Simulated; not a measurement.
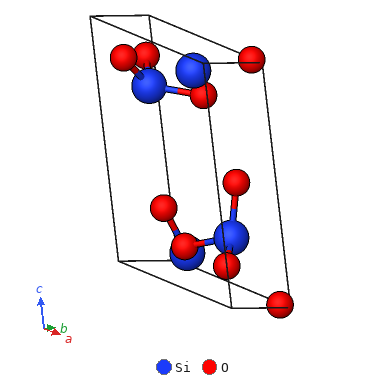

System: SiO₂, space group Ima2 (No. 46). The picture shows the cell.

Input of the run:
```
crystal:
  lattice:
    - [-4.8916187899, 4.2678755558, 2.5450833293]
    - [4.8916187899, -4.2678755558, 2.5450833293]
    - [4.8916187899, 4.2678755558, -2.5450833293]
  atoms:
    - { symbol: Si, position: [0.8490420984, 0.4081892952, 0.2579490833] }
    - { symbol: Si, position: [0.1502402119, 0.5910930151, 0.7420509167] }
    - { symbol: Si, position: [0.8490420984, 0.0910930151, 0.9408528032] }
    - { symbol: Si, position: [0.1502402119, 0.9081892952, 0.0591471968] }
    - { symbol: O, position: [0.503614157, 0.2324549896, 0.1563636836] }
    - { symbol: O, position: [0.076091306, 0.3472504734, 0.8436363164] }
    - { symbol: O, position: [0.503614157, 0.8472504734, 0.7711591674] }
    - { symbol: O, position: [0.076091306, 0.7324549895, 0.2288408326] }
    - { symbol: O, position: [0.8750938619, 0.2270459559, 0.148047906] }
    - { symbol: O, position: [0.07899805, 0.7270459559, 0.851952094] }
    - { symbol: O, position: [0.9385462709, 0.4385462709, 0.5] }
    - { symbol: O, position: [0.9385462709, 0.9385462709, 0.0] }
basis:
  ecutwfc: 420
kpoints:
  mp_grid: { grid: [6, 6, 6] }
hamiltonian:
  xc: lda
scf:
  occupations: { method: fixed }
output:
  forces: true
  stress: true
  eigenvalues: true
  polarization: {}
elastic:
  mode: relaxed_ion
  stencil: two_point
```

Launched with:
```bash
dft run input.yaml --threads 4 --pin off --max-ram 12288MiB --backend cpu --events-out ev --progress --plain --runs-dir out
```

Computed with an electronic-structure code: proper piezoelectric stress tensor of an insulator from Berry phases at small strains, Voigt columns xx yy zz yz xz xy, Cartesian axes of the cell vectors; plane waves with PAW datasets, Γ-centred k mesh. Level: LDA, no spin polarisation.

wave cutoff 420 eV; k mesh 6×6×6; occupations fixed; pressure 0 GPa; ions relaxed; strain amplitude 0.002.

Predict the piezoelectric tensor e in Voigt notation.

The largest component is e32 = −0.186 C/m². Five components exceed 1 % of the largest: e15 = −0.047, e24 = −0.040, e31 = −0.176, e32 = −0.186, e33 = 0.128 C/m².

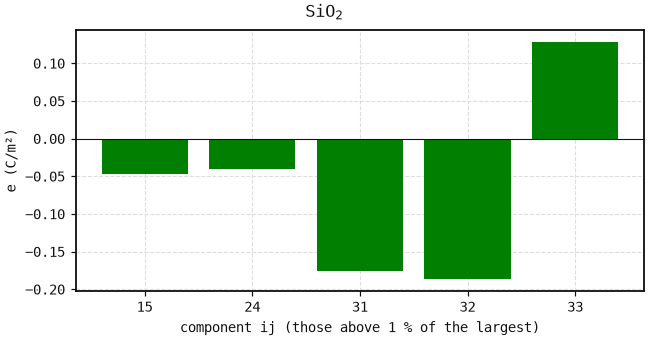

Cost: a run of the LDA elastic-constant calculation behind this (12 atoms in its input) took 18 min of wall time on 4 threads of AMD EPYC 7R43 (Zen 3), with a peak memory of 1.1 GiB. The host was shared with other jobs. The program was a development build.
